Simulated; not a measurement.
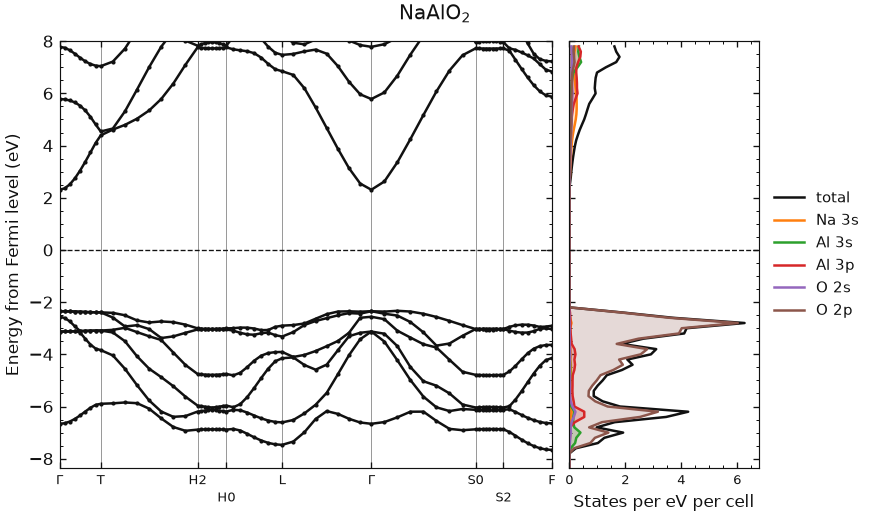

Band structure and density of states. Energies are counted from the Fermi level. The path runs straight from each named point to the next. The partial curves are projected on atomic shells.

Calculation on NaAlO$_{2}$, space group R-3m, 4 atoms in the cell.

DFT, PBEsol, all-electron LAPW, scalar-relativistic, no spin polarisation, 12×12×12 k mesh.

Q: Read off the fundamental gap and say whether it is direct.

A: An insulator. The gap along this path is 4.64 eV, from the valence-band top between Γ and S0 to the conduction-band bottom at Γ; the smallest direct gap, at Γ, is only slightly larger at 4.66 eV.

Q: How wide is the upper valence band?

A: The upper group of valence states starts about 5.3 eV under the valence-band top (which lies at −2.3 eV on this axis), with a gap beneath it; it holds about 12 electrons a cell.

Q: Which states form the top of the valence band?

A: By projected weight, the top eV of the valence band is O 2p almost alone.

Q: Where is the tallest peak in the window, and which states make it?

A: The tallest peak in the window is at −2.8 eV; by projected weight it is O 2p almost alone.

Cost: the run behind this (4 atoms in its input) took 75 s of wall time on one thread (processor not recorded). The program was a development build.
